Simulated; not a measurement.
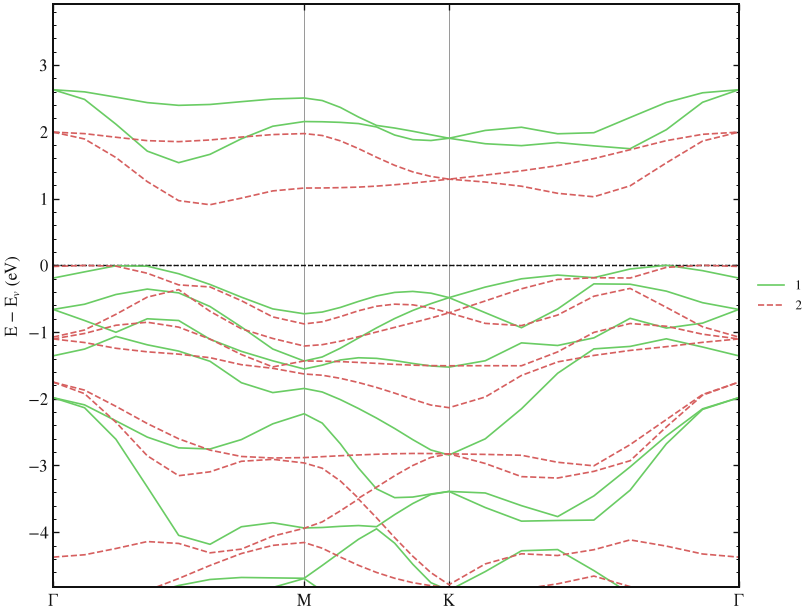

Band structures of NiO2 (slab), 3 atoms in the cell, in two conditions, on a common k axis. Each is counted from its own valence-band top. Method: DFT PBE+D3(BJ), scalar-relativistic, plane waves, PAW, no spin polarisation.

Q: Which set of bands belongs to which condition: −4 % biaxial strain or +7 % biaxial strain?

A: 1: −4 % biaxial strain; 2: +7 % biaxial strain. With −4 % biaxial strain the gap along the path is 1.54 eV, indirect; with +7 % biaxial strain the gap along the path is 0.91 eV, indirect.

The top valence band spans 0.7 eV in the first set and 0.9 eV in the second.

Cost: of two timed runs behind this (PBE+D3(BJ) relaxation), the shorter took 8.5 s of wall time and the longer 9.6 s, on 2 threads of Intel Xeon 6975P-C (Granite Rapids). Shared hosts; development build.
